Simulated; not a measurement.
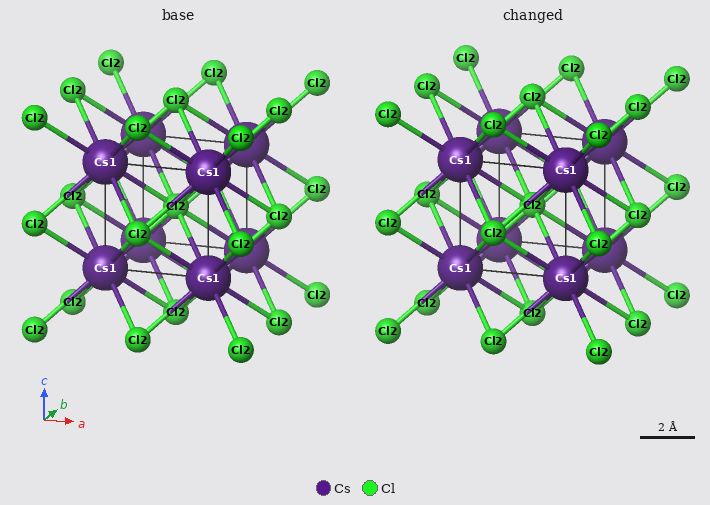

Left: a symmetric starting cell of CsCl. Right: the same structure after one change, at the same scale. The picture is a ball-and-stick view of the cell of the calculation, seen slightly off an axis.

Method: DFT PBEsol, scalar-relativistic, plane waves, PAW. Set-up: plane-wave cutoff 420 eV; k-point mesh 6 × 6 × 6; occupations gaussian; smearing width 0.02 eV; no spin polarisation.

### Which change leads from the left to the right?

All lengths are scaled by +2.2 % (volume +6.8 %), the atoms keeping their fractional coordinates. No relaxation follows. The starting cell wasn't computed here and needn't be at equilibrium, so the pressure needn't be due to the change alone.

### How do the computed properties respond?

The pressure is −1.5 GPa (not all of it need come from the change, since the unchanged cell can be under pressure at this level too). All forces vanish by symmetry. Some distances before and after: Cl–Cs 3.571 → 3.650 Å. The space group stays Pm-3m (No. 221).

Cost: the PBEsol single point behind this (2 atoms in its input) took 1.2 s (wall time) on one thread (processor not recorded). The program was a development build.
